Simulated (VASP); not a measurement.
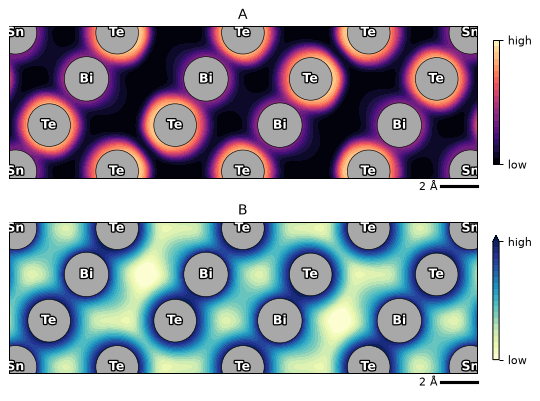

SnBi4Te7: 2 fields on the (110) plane of the conventional cell, with unlabelled colour scales. Grey discs cover the atomic cores.

Space group P-3m1; a cell that goes back to a database of computed crystals (as listed there, or changed since), not necessarily the ambient phase.

The calculation used Kohn-Sham DFT of a periodic cell, PBE, VASP PAW PBE potentials, recommended (VASP 6.6.1).

Q: Which field does each panel show? The fields are: electron localisation function and valence pseudo-density.

A: Panel A: electron localisation function. Panel B: valence pseudo-density. From the grid: Bi–Te (3.07 Å): ρ at the midpoint is about 0.29 e/Å³; the ELF is about 0.55 at the midpoint and 0.40 at its lowest between the atoms. Sn–Te (3.17 Å): ρ at the midpoint is about 0.22 e/Å³; the ELF is about 0.50 at the midpoint and 0.35 at its lowest between the atoms.

The PBE single point behind this (12 atoms in its input) took 4.5 min on one MPI rank of Intel Xeon 6975P-C (Granite Rapids). Launch command: `mpirun -np 1 vasp_std > vasp.out`. The host was shared, so the time is rough.
